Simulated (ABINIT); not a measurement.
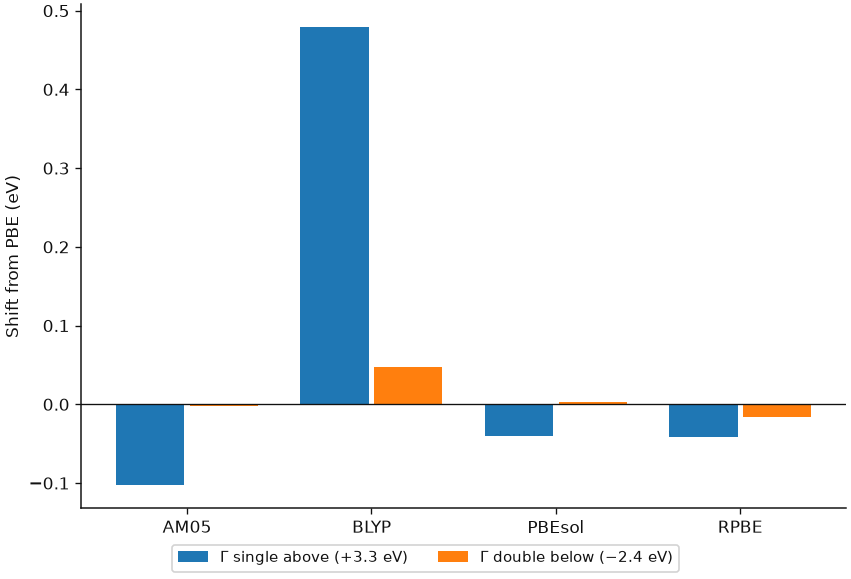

Levels near the Fermi level of Ge, space group I4_1/amd (No. 141), 2 atoms in the primitive cell (a = 5.149 Å, c = 2.795 Å (tetragonal axes)), a metal, by five methods on one cell, as shifts from PBE. Each level is counted from the Fermi level of its run and named by k point, degeneracy (spin aside) and side; the legend gives its PBE energy.

### Which method departs most from PBE, and how?

BLYP: it moves Γ single above by +0.48 eV and Γ double below by +0.05 eV. At these levels the other methods stay within 0.10 eV of PBE.

| method | Γ single above (eV) | Γ double below (eV) |
| --- | --- | --- |
| AM05 | 3.19 | −2.38 |
| BLYP | 3.77 | −2.33 |
| PBE | 3.29 | −2.37 |
| PBEsol | 3.25 | −2.37 |
| RPBE | 3.25 | −2.39 |

Settings. AM05: JTH PAW PBE v2.0, 11×11×11 k mesh, 599 eV cutoff, Fermi-Dirac smearing of 0.05 eV (ABINIT). BLYP: JTH PAW PBE v2.0, 11×11×11 k mesh, 544 eV cutoff, Fermi-Dirac smearing of 0.05 eV (ABINIT 10.8.3 (patched build)). PBE: JTH PAW PBE v2.0, 11×11×11 k mesh, 599 eV cutoff, Fermi-Dirac smearing of 0.05 eV (ABINIT 10.8.3 (patched build)). PBEsol: JTH PAW PBE v2.0, 9×9×9 k mesh, 544 eV cutoff, Fermi-Dirac smearing of 0.05 eV (ABINIT). RPBE: JTH PAW PBE v2.0, 11×11×11 k mesh, 544 eV cutoff, Fermi-Dirac smearing of 0.05 eV (ABINIT). No run carries moments or holds spin-orbit coupling.

This isn't the form of Ge at room conditions, which is diamond. AM05, BLYP, PBEsol and RPBE: the PAW data sets were made with another functional. PBEsol: the k mesh is thin for a metal, so its Fermi level is uncertain. The meshes or smearings differ, which moves the Fermi levels.

Wall-clock times with 2 atoms in the input: PBEsol single point, 65 s; RPBE band structure, 1.8 min; PBE single point, 1.9 min; BLYP band structure, 2.6 min; AM05 band structure, 3.1 min. They ran on one thread of Arm Neoverse V1 or Arm Neoverse V2. Launch command: `abinit run.abi > log 2>&1`. The times give a sense of scale, and aren't a controlled comparison. The hosts were shared with other jobs, which can slow a run.
